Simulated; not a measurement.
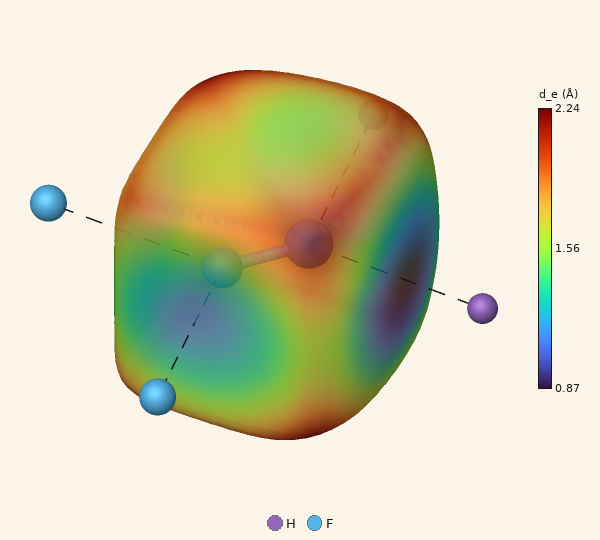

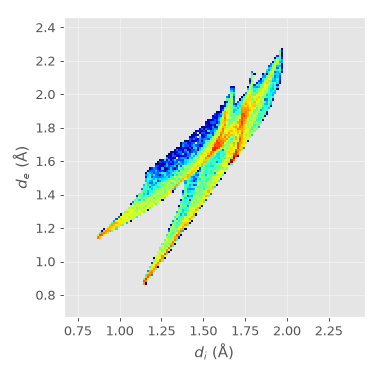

Hirshfeld surface computed for the HF molecule in HF (Cmcm), coloured by d_e. Dashed lines lead to the closest neighbours outside. The second picture is its fingerprint plot, coloured by area on a logarithmic scale (blue little, red much).

The surface is where the fragment's share of the procrystal density (the sum of the densities of spherically averaged neutral Hartree-Fock atoms) equals one half. d_i and d_e are the distances from the surface to the nearest nucleus inside and outside. Van der Waals radii (Alvarez): H 1.20 Å, F 1.46 Å. X–H bonds are as in the structure, not normalised.

Origin of the cell: the geometry relaxed with DFT PBE, scalar-relativistic, plane waves, PAW.

```
H F
1.0
     3.05789    0.00000    0.00000
     0.00000    4.51221    0.00000
     0.00000    0.00000    6.44038
H F
4 4
Direct
  0.50000 0.08194 0.75000
  0.50000 0.91806 0.25000
  0.00000 0.58194 0.75000
  0.00000 0.41806 0.25000
  0.50000 0.87157 0.75000
  0.50000 0.12843 0.25000
  0.00000 0.37157 0.75000
  0.00000 0.62843 0.25000
```

Question: Which contact with the surroundings is the closest relative to the atoms' sizes?

Answer: H···F at 2.01 Å, 76 % of the sum of the van der Waals radii.

Question: How is the surface shared among contacts (both directions of a pair summed)?

Answer: F···H 93 %, H···H 4.5 %, F···F 2.0 %.

Question: Give the size and shape of the surface.

Answer: It encloses about 19.8 Å³, has an area of about 38 Å² and a globularity of 0.93 (1 for a sphere).

Question: Where does the fingerprint reach closest to the origin?

Answer: The smallest d_i + d_e is about 2.0 Å, which belongs to the shortest contact, H···F at 2.01 Å; d_e runs from 0.87 to 2.24 Å.

The PBE cell relaxation behind this (4 atoms in its input) took 5.8 s (wall time) on one thread of Arm Neoverse V2. The command was `dft run input.yaml --threads 1 --pin off --max-ram 2048MiB --backend cpu --events-out ev --progress --plain --runs-dir out`. The host was shared, so the time is rough. The program was a development build.
